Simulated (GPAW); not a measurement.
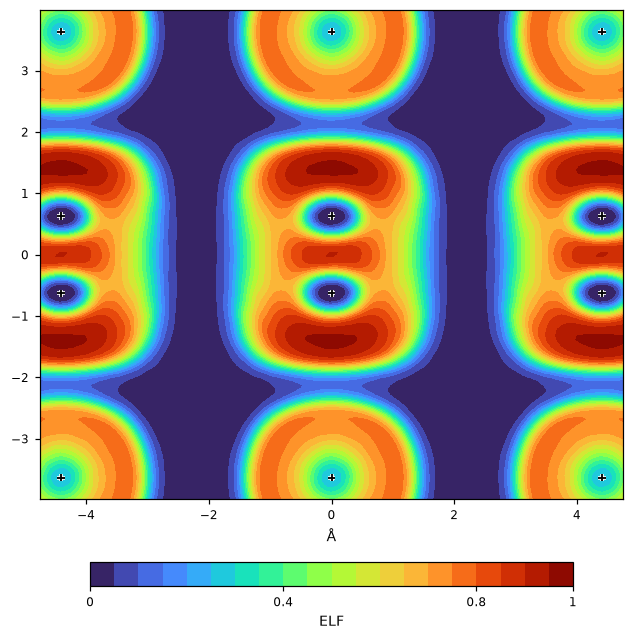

The electron localisation function on a plane through atoms (crosses mark nuclei in the plane).

Computed with Kohn-Sham DFT of a periodic cell, PBE, GPAW PAW data sets (gpaw-data 1.2.1) in GPAW.

Candidates:
A. BaC2, a = 4.41 Å, b = 4.41 Å, c = 7.27 Å, α = 90.00°, β = 90.00°, γ = 90.00°. Space group I4/mmm; a cell that goes back to a database of computed crystals (as listed there, or changed since), not necessarily the ambient phase.
B. WC, a = 2.91 Å, b = 2.91 Å, c = 2.84 Å, α = 90.00°, β = 90.00°, γ = 120.00°. Space group P-6m2; computed pressure about 5 GPa in this cell.
C. Nb, a = 3.33 Å, b = 3.33 Å, c = 3.33 Å, α = 90.00°, β = 90.00°, γ = 90.00°. Space group Im-3m; computed pressure about −3 GPa in this cell.

Question: Which system is this?

Answer: Candidate A: BaC2 on the (010) plane of the conventional cell, which holds Ba and C. C–C (1.26 Å): the ELF peaks at about 0.90 between the atoms. Ba–C (3.00 Å): the ELF is about 0.15 at the midpoint (no localised pair shows between them).

Timing: 3 timed runs behind this (PBE single point) took 13 to 83 s of wall time each, on one thread of Arm Neoverse V1. The hosts were shared with other jobs.
